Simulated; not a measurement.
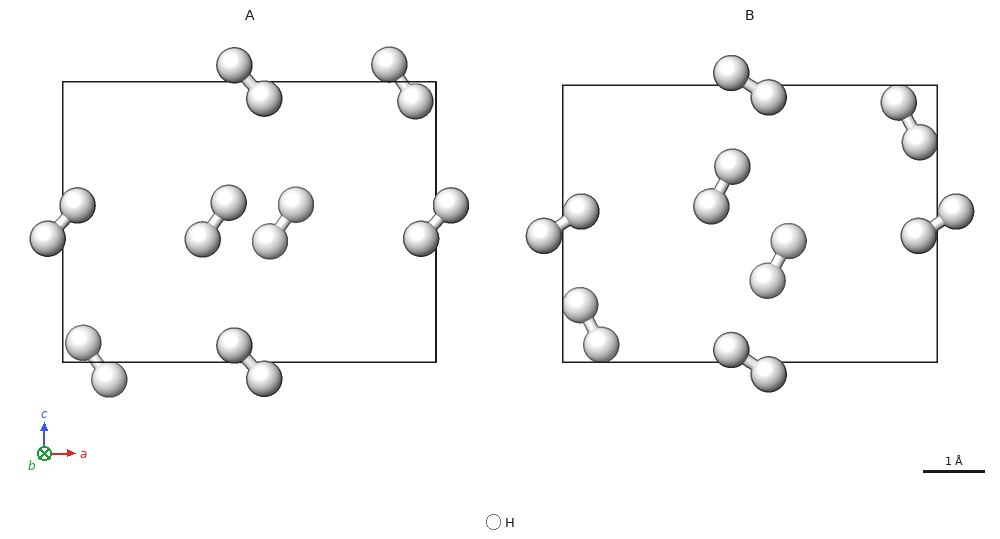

Two geometries of a crystal of H (built on the database_62 type), drawn at one scale. One is the start of a relaxation, the other its converged end. Style: ball-and-stick. Shown: the cell of the calculation, along the b axis.

These are results of an electronic-structure code, DFT r2SCAN, scalar-relativistic, plane waves, PAW, not measurements. (plane-wave cutoff 500 eV; k-point mesh 4 × 2 × 6; occupations gaussian; smearing width 0.02 eV; no spin polarisation; cell and atoms relaxed; force threshold 0.01 eV/Å; at most 80 steps)

Q: Which one is relaxed?

A: Structure A is the relaxed one. Case: structure listed in a database for this formula (Pnma, No. 62). The largest moves relative to the cell, 0.64 Å, are those of H atoms. Cell: a 6.183 → 6.161 Å (−0.4 %), b 11.758 → 11.957 Å (+1.7 %), c 4.569 → 4.623 Å (+1.2 %). Volume +2.5 %. The space group stays Pnma (No. 62). Over 11 accepted moves (15 points after the start) the energy falls by 1.8 meV per atom. The largest force component goes from 0.016 to 0.0048 eV/Å. The pressure goes from 0.04 to 0.00 GPa. The line search rejected the trial steps at points 8, 11, 13 of the run, counted from 0. The SCF was repeated once at an unchanged geometry on a basis and grid sized afresh for the cell, which shifted the energy by 0.1 meV per atom at most. The run took roughly 7 core-minutes on a shared host.
